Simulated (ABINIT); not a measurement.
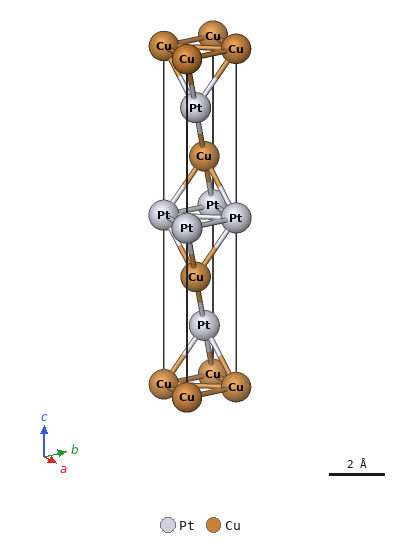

*The structure as given in the input (ball-and-stick view of the cell 3 times as large as that of the calculation, set on its symmetry axes, seen slightly off an axis).*

Near neighbours in the crystal (not all of them lie inside the picture): Pt has 6 Cu at 2.64 Å and 6 Pt at 2.72 Å; Cu has 6 Cu at 2.72 Å and 6 Pt at 2.64 Å.

# Geometry relaxation of CuPt (part 1 of 3)

CuPt (R-3m, 2 atoms in the cell), computed with Kohn-Sham DFT of a periodic cell, PBEsol, JTH PAW PBE v2.0, no spin polarisation (ABINIT 10.8.3).

The structure derives from a Materials Project entry.

Output:
```
.Version 10.8.3 of ABINIT
 Symmetries : space group R-3 m (#166); Bravais hR (rhombohedral)
================================================================================
 Values of the parameters that define the memory need of the present run
     intxc =       0    ionmov =       2      iscf =      17    lmnmax =      18
     lnmax =       6     mgfft =      45  mpssoang =       3    mqgrid =    3001
     natom =       2  nloc_mem =       2    nspden =       1   nspinor =       1
    nsppol =       1      nsym =      12    n1xccc =       1    ntypat =       2
    occopt =       3   xclevel =       2
       mpw =        1490          nfft =       91125          nkpt =          85
 PAW method is used; the additional fine FFT grid is defined by:
   mgfftf=        60    nfftf =    216000
================================================================================
================================================================================

--------------------------------------------------------------------------------
------------- Echo of variables that govern the present computation ------------
--------------------------------------------------------------------------------
 -outvars: echo values of preprocessed input variables --------
            acell      8.5539844597E+00  8.5539844597E+00  8.5539844597E+00 Bohr
              amu      1.95080000E+02  6.35460000E+01
          chkprim           0
      chksymtnons           0
          dilatmx      1.08000000E+00
             ecut      2.60000000E+01 Hartree
           ecutsm      5.00000000E-01 Hartree
           enunit           1
           ionmov           2
                       outvar_i_n : Printing only first  50 k-points.
              ixc     -116133
                       outvar_i_n : Printing only first  50 k-points.
         kptrlatt        9    0    0      0    9    0      0    0    9
          kptrlen      4.63386272E+01
            natom           2
            nband          19
            ngfft          45      45      45
          ngfftdg          60      60      60
             nkpt          85
            nstep         100
             nsym          12
            ntime          60
           ntypat           2
                       prtocc : prtvol=0, do not print more k-points.
           occopt           3
          optcell           2
        pawecutdg      4.80000000E+01 Hartree
          pawovlp     -1.0000000000E+00
         pawxcdev           0
           prtden           0
        prtebands           0
           prteig           0
            prtwf           0
            rprim      3.0095544230E-01  1.7375670560E-01  9.3767501250E-01
                      -3.0095544230E-01  1.7375670560E-01  9.3767501250E-01
                       0.0000000000E+00 -3.4751341130E-01  9.3767501250E-01
          spgroup         166
           tolmxf      2.00000000E-04
           tolsym      1.00000000E-06
           tolvrs      1.00000000E-09
           tsmear      1.83746611E-03 Hartree
            typat      1  2
           useylm           1
                       outvars : Printing only first  50 k-points.
           xangst     -3.3744401657E-17 -2.2632870475E-10  6.3666824852E+00
                       0.0000000000E+00  0.0000000000E+00  0.0000000000E+00
            xcart     -6.3767677415E-17 -4.2769926641E-10  1.2031286228E+01
                       0.0000000000E+00  0.0000000000E+00  0.0000000000E+00
             xred      5.0000000000E-01  5.0000000000E-01  5.0000000000E-01
                       0.0000000000E+00  0.0000000000E+00  0.0000000000E+00
            znucl       78.00000   29.00000

================================================================================

 chkinp: Checking input parameters for consistency.

================================================================================
== DATASET  1 ==================================================================

--- !DatasetInfo
iteration_state: {dtset: 1, }
dimensions: {natom: 2, nkpt: 85, mband: 19, nsppol: 1, nspinor: 1, nspden: 1, mpw: 1490, }
cutoff_energies: {ecut:  26.0, pawecutdg:  48.0, }
electrons: {nelect:   2.90000000E+01, charge:   0.00000000E+00, occopt:   3.00000000E+00, tsmear:   1.83746611E-03, }
meta: {optdriver: 0, ionmov: 2, optcell: 2, iscf: 17, paral_kgb: 0, }
...

 Real(R)+Recip(G) space primitive vectors, cartesian coordinates (Bohr,Bohr^-1):
 R(1)=  2.5743682  1.4863122  8.0208575  G(1)=  0.1942224  0.1121344  0.0415583
 R(2)= -2.5743682  1.4863122  8.0208575  G(2)= -0.1942224  0.1121344  0.0415583
 R(3)=  0.0000000 -2.9726243  8.0208575  G(3)=  0.0000000 -0.2242687  0.0415583
 Unit cell volume ucvol=  1.8414195E+02 bohr^3
 Angles (23,13,12)=  3.50299965E+01  3.50299965E+01  3.50299965E+01 degrees

 Coarse grid specifications (used for wave-functions):

 getcut: wavevector=  0.0000  0.0000  0.0000  ngfft=  45  45  45
         ecut(hartree)=     30.326   => boxcut(ratio)=   2.07496

 Fine grid specifications (used for densities):

 getcut: wavevector=  0.0000  0.0000  0.0000  ngfft=  60  60  60
         ecut(hartree)=     55.987   => boxcut(ratio)=   2.08336

--- Pseudopotential description ------------------------------------------------
- pspini: atom type   1  psp file is ./Pt.GGA_PBE-JTH.xml
 Pseudopotential format is: paw10
 basis_size (lnmax)=  6 (lmn_size= 18), orbitals=   0   0   1   1   2   2
 Spheres core radius: rc_sph= 2.51621648
 Shapefunction is SIN type: shapef(r)=[sin(pi*r/rshp)/(pi*r/rshp)]**2
 Radius for shape functions =  2.25451594
 Compensation charge density is not taken into account in XC energy/potential

- pspini: atom type   2  psp file is ./Cu.GGA_PBE-JTH.xml
 Pseudopotential format is: paw10
 basis_size (lnmax)=  6 (lmn_size= 18), orbitals=   0   0   1   1   2   2
 Spheres core radius: rc_sph= 2.00090475
 Shapefunction is SIN type: shapef(r)=[sin(pi*r/rshp)/(pi*r/rshp)]**2
 Radius for shape functions =  1.80603571
 Compensation charge density is not taken into account in XC energy/potential

   2.00402356E+03                                ecore*ucvol(ha*bohr**3)
--------------------------------------------------------------------------------

================================================================================

=== [ionmov= 2] Broyden-Fletcher-Goldfarb-Shanno method (forces)
================================================================================

--- Iteration: ( 1/60) Internal Cycle: (1/1)
--------------------------------------------------------------------------------

---SELF-CONSISTENT-FIELD CONVERGENCE--------------------------------------------

--- !BeginCycle
iteration_state: {dtset: 1, itime: 1, icycle: 1, }
solver: {iscf: 17, nstep: 100, nline: 4, wfoptalg: 10, }
tolerances: {tolvrs: 1.00E-09, }
...

     iter   Etot(hartree)      deltaE(h)  residm     nres2
 ETOT  1  -220.72974323762    -2.207E+02 3.941E+01 7.608E+01
 ETOT  2  -225.11447304075    -4.385E+00 1.749E-01 5.143E+02
 ETOT  3  -224.93418107117     1.803E-01 1.404E-01 1.198E+01
 ETOT  4  -224.94223965443    -8.059E-03 4.865E-02 6.840E+00
 ETOT  5  -224.93650861654     5.731E-03 1.576E-02 2.806E+00
 ETOT  6  -224.93267072765     3.838E-03 1.195E-02 1.068E-01
 ETOT  7  -224.93298026852    -3.095E-04 9.267E-03 5.900E-02
 ETOT  8  -224.93303555511    -5.529E-05 4.523E-03 7.580E-02
 ETOT  9  -224.93303852522    -2.970E-06 4.070E-03 3.013E-02
 ETOT 10  -224.93304262747    -4.102E-06 2.394E-03 1.790E-02
 ETOT 11  -224.93303642254     6.205E-06 1.790E-03 1.411E-02
 ETOT 12  -224.93303352566     2.897E-06 9.491E-04 4.035E-03
 ETOT 13  -224.93303394428    -4.186E-07 1.688E-03 1.204E-03
 ETOT 14  -224.93303364926     2.950E-07 8.473E-04 6.585E-04
 ETOT 15  -224.93303333700     3.123E-07 1.244E-03 1.581E-04
 ETOT 16  -224.93303336939    -3.239E-08 6.063E-04 4.249E-05
 ETOT 17  -224.93303337846    -9.074E-09 7.586E-04 2.703E-05
 ETOT 18  -224.93303337297     5.491E-09 3.666E-04 1.512E-05
 ETOT 19  -224.93303336827     4.702E-09 4.145E-04 7.090E-06
 ETOT 20  -224.93303336761     6.596E-10 2.009E-04 4.509E-06
 ETOT 21  -224.93303336548     2.126E-09 2.138E-04 1.248E-06
 ETOT 22  -224.93303336486     6.204E-10 1.634E-04 5.668E-08
 ETOT 23  -224.93303336500    -1.326E-10 1.182E-04 1.589E-08
 ETOT 24  -224.93303336499     8.043E-12 1.441E-04 6.685E-10

 At SCF step   24       nres2   =  6.68E-10 < tolvrs=  1.00E-09 =>converged.

 Cartesian components of stress tensor (hartree/bohr^3)
  sigma(1 1)=  1.56230575E-04  sigma(3 2)=  2.10655152E-12
  sigma(2 2)=  1.56230570E-04  sigma(3 1)=  0.00000000E+00
  sigma(3 3)=  3.43712217E-05  sigma(2 1)=  0.00000000E+00

--- !ResultsGS
iteration_state: {dtset: 1, itime: 1, icycle: 1, }
comment   : Summary of ground state results
lattice_vectors:
- [  2.5743682,   1.4863122,   8.0208575, ]
- [ -2.5743682,   1.4863122,   8.0208575, ]
- [  0.0000000,  -2.9726243,   8.0208575, ]
lattice_lengths: [   8.55398,    8.55398,    8.55398, ]
lattice_angles: [ 35.030,  35.030,  35.030, ] # degrees, (23, 13, 12)
lattice_volume:   1.8414195E+02
convergence: {deltae:  8.043E-12, res2:  6.685E-10, residm:  1.441E-04, diffor: null, }
etotal    :  -2.24933033E+02
entropy   :   0.00000000E+00
fermie    :   2.92064206E-01
cartesian_stress_tensor: # hartree/bohr^3
- [  1.56230575E-04,   0.00000000E+00,   0.00000000E+00, ]
- [  0.00000000E+00,   1.56230570E-04,   2.10655152E-12, ]
- [  0.00000000E+00,   2.10655152E-12,   3.43712217E-05, ]
pressure_GPa:  -3.4014E+00
xred      :
- [  5.0000E-01,   5.0000E-01,   5.0000E-01, Pt]
- [  0.0000E+00,   0.0000E+00,   0.0000E+00, Cu]
cartesian_forces: # hartree/bohr
- [ -0.00000000E+00,  -0.00000000E+00,  -0.00000000E+00, ]
- [ -0.00000000E+00,  -0.00000000E+00,  -0.00000000E+00, ]
force_length_stats: {min:   0.00000000E+00, max:   0.00000000E+00, mean:   0.00000000E+00, }
...

 Integrated electronic density in atomic spheres:
 ------------------------------------------------
 Atom  Sphere_radius  Integrated_density
    1        2.51622          8.67752202
    2        2.00090         17.33858851

---OUTPUT-----------------------------------------------------------------------

 Cartesian coordinates (xcart) [bohr]
 -6.37676774145087E-17 -4.27699266412933E-10  1.20312862277058E+01
  0.00000000000000E+00  0.00000000000000E+00  0.00000000000000E+00
 Reduced coordinates (xred)
  5.00000000000000E-01  5.00000000000000E-01  5.00000000000000E-01
  0.00000000000000E+00  0.00000000000000E+00  0.00000000000000E+00
 Cartesian forces (fcart) [Ha/bohr]; max,rms= 0.00000E+00 0.00000E+00 (free atoms)
 -0.00000000000000E+00 -0.00000000000000E+00 -0.00000000000000E+00
 -0.00000000000000E+00 -0.00000000000000E+00 -0.00000000000000E+00
 Gradient of E wrt nuclear positions in reduced coordinates (gred)
  0.00000000000000E+00 -0.00000000000000E+00 -0.00000000000000E+00
  0.00000000000000E+00 -0.00000000000000E+00 -0.00000000000000E+00
 Scale of Primitive Cell (acell) [bohr]
  8.55398445966075E+00  8.55398445966075E+00  8.55398445966075E+00
 Real space primitive translations (rprimd) [bohr]
  2.57436817648453E+00  1.48631215946425E+00  8.02085748513720E+00
 -2.57436817648453E+00  1.48631215946425E+00  8.02085748513720E+00
  0.00000000000000E+00 -2.97262431978389E+00  8.02085748513720E+00
 Unitary Cell Volume (ucvol) [Bohr^3]=  1.84141950585242E+02
 Angles (23,13,12)= [degrees]
  3.50299964657099E+01  3.50299964657099E+01  3.50299964649467E+01
 Lengths [Bohr]
  8.55398445990808E+00  8.55398445990808E+00  8.55398446008947E+00
 Stress tensor in cartesian coordinates (strten) [Ha/bohr^3]
  1.56230575076334E-04  0.00000000000000E+00  0.00000000000000E+00
  0.00000000000000E+00  1.56230570066196E-04  2.10655152245395E-12
  0.00000000000000E+00  2.10655152245395E-12  3.43712217347747E-05
 Total energy (etotal) [Ha]= -2.24933033364988E+02

--- Iteration: ( 2/60) Internal Cycle: (1/1)
--------------------------------------------------------------------------------

---SELF-CONSISTENT-FIELD CONVERGENCE--------------------------------------------

--- !BeginCycle
iteration_state: {dtset: 1, itime: 2, icycle: 1, }
solver: {iscf: 17, nstep: 100, nline: 4, wfoptalg: 10, }
tolerances: {tolvrs: 1.00E-09, }
...

     iter   Etot(hartree)      deltaE(h)  residm     nres2
 ETOT  1  -224.94382527103    -2.249E+02 2.072E+01 1.717E+01
 ETOT  2  -224.99503432778    -5.121E-02 4.631E-01 2.078E+02
 ETOT  3  -224.93155690794     6.348E-02 2.119E-01 1.590E+00
 ETOT  4  -224.93365504690    -2.098E-03 1.236E-01 1.090E+00
 ETOT  5  -224.93327901618     3.760E-04 1.107E-03 4.124E-01
 ETOT  6  -224.93331737633    -3.836E-05 1.971E-03 2.283E-01
 ETOT  7  -224.93319129388     1.261E-04 1.143E-02 3.169E-03
 ETOT  8  -224.93322734927    -3.606E-05 4.369E-04 5.283E-03
 ETOT  9  -224.93323048744    -3.138E-06 4.679E-04 7.729E-03
 ETOT 10  -224.93323063547    -1.480E-07 1.909E-03 6.268E-03
 ETOT 11  -224.93322993646     6.990E-07 3.213E-04 3.460E-03
 ETOT 12  -224.93322962161     3.148E-07 6.676E-03 1.922E-03
 ETOT 13  -224.93322957715     4.446E-08 1.783E-04 1.871E-03
 ETOT 14  -224.93322957187     5.279E-09 1.666E-03 1.943E-03
 ETOT 15  -224.93322944410     1.278E-07 1.891E-05 1.432E-03
 ETOT 16  -224.93322896760     4.765E-07 3.880E-05 3.974E-04
 ETOT 17  -224.93322889132     7.629E-08 1.950E-05 2.172E-04
 ETOT 18  -224.93322883345     5.786E-08 1.966E-05 1.398E-04
 ETOT 19  -224.93322880407     2.938E-08 1.992E-05 8.370E-05
 ETOT 20  -224.93322877114     3.293E-08 2.002E-05 1.447E-05
 ETOT 21  -224.93322878278    -1.164E-08 2.038E-05 4.936E-06
 ETOT 22  -224.93322878389    -1.114E-09 2.054E-05 3.210E-06
 ETOT 23  -224.93322878232     1.576E-09 2.107E-05 1.144E-06
 ETOT 24  -224.93322878202     2.932E-10 2.112E-05 1.362E-08
 ETOT 25  -224.93322878212    -9.859E-11 2.172E-05 1.473E-08
 ETOT 26  -224.93322878211     1.251E-11 2.164E-05 1.085E-09
 ETOT 27  -224.93322878211    -2.814E-12 2.234E-05 8.860E-10

 At SCF step   27       nres2   =  8.86E-10 < tolvrs=  1.00E-09 =>converged.

 Cartesian components of stress tensor (hartree/bohr^3)
  sigma(1 1)=  6.83057795E-05  sigma(3 2)=  2.14769722E-12
  sigma(2 2)=  6.83057744E-05  sigma(3 1)=  0.00000000E+00
  sigma(3 3)= -2.45860897E-05  sigma(2 1)=  0.00000000E+00
```

Run time: the PBEsol cell relaxation behind this (2 atoms in its input) needed 25 min (wall time) on one thread of Arm Neoverse V2. The command was `abinit run.abi > log 2>&1`. The host was shared with other jobs.
